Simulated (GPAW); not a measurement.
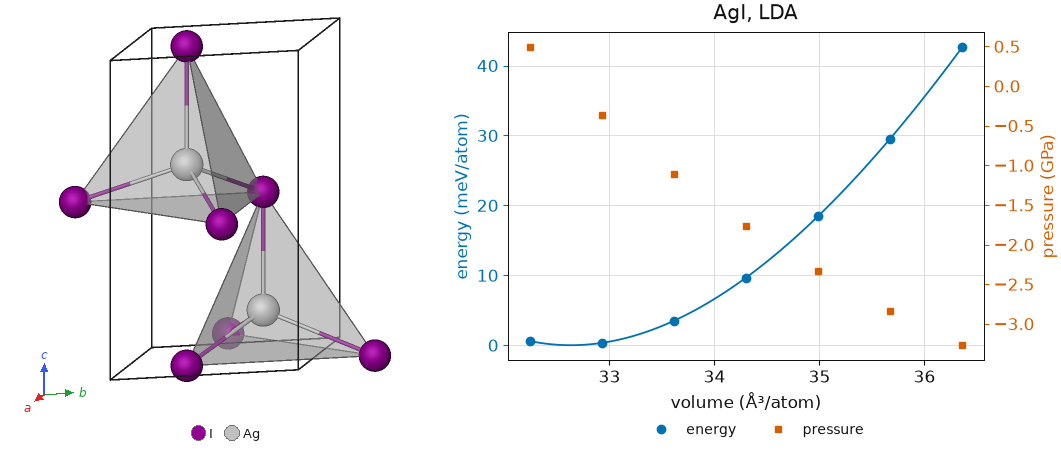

Plotted: energy and pressure against volume for AgI, space group P6_3mc (No. 186). The conventional cell is drawn beside the plot.

Starting cell:
```yaml
crystal:
  lattice:
    - [4.59000, 0.00000, 0.00000]
    - [-2.29500, 3.97506, 0.00000]
    - [0.00000, 0.00000, 7.52000]
  atoms:
    - { symbol: I, position: [0.33333, 0.66667, 0.50000] }
    - { symbol: I, position: [0.66667, 0.33333, 0.00000] }
    - { symbol: Ag, position: [0.33333, 0.66667, 0.13000] }
    - { symbol: Ag, position: [0.66667, 0.33333, 0.63000] }
```

Computed with GPAW 26.7.0: PAW DFT in plane waves, on a grid or in atomic orbitals, no spin polarisation; energies at scaled volumes of the given cell, shape and fractions fixed, counted from the fit's minimum, third-order Birch-Murnaghan fit. Level: LDA.

k mesh 4×4×3; occupations Fermi–Dirac; smearing width 0.05 eV; potentials GPAW PAW data sets (gpaw data 1.2.1), other valence; wave cutoff 600 eV; program settings basis pw.

Q: How stiff is the solid, and where is its volume at rest?

A: A third-order Birch–Murnaghan fit gives V0 = 32.63 Å³/atom, B0 = 40.3 GPa and B′ = 5.3.

Q: Read off the course of the pressure.

A: It falls from 0.49 GPa at volume 32.24 Å³/atom to −3.27 GPa at 36.36 Å³/atom, and changes sign near 32.64 Å³/atom.

Keep in mind: coarse k mesh; the atomic fractions, and in a volume scan the shape, are frozen while scaling, which makes layered, chain and framework solids too stiff.

The computed values:

```
volume (Å³/atom)  energy (meV/atom)  pressure (GPa)
           32.24               0.59            0.49
           32.93               0.34           -0.36
           33.62               3.51           -1.11
           34.30               9.68           -1.77
           34.99              18.47           -2.34
           35.67              29.55           -2.84
           36.36              42.63           -3.27
```

The LDA equation of state behind this (4 atoms in its input) took 3.4 min of wall time on one thread of Arm Neoverse V1. The host was shared with other jobs.
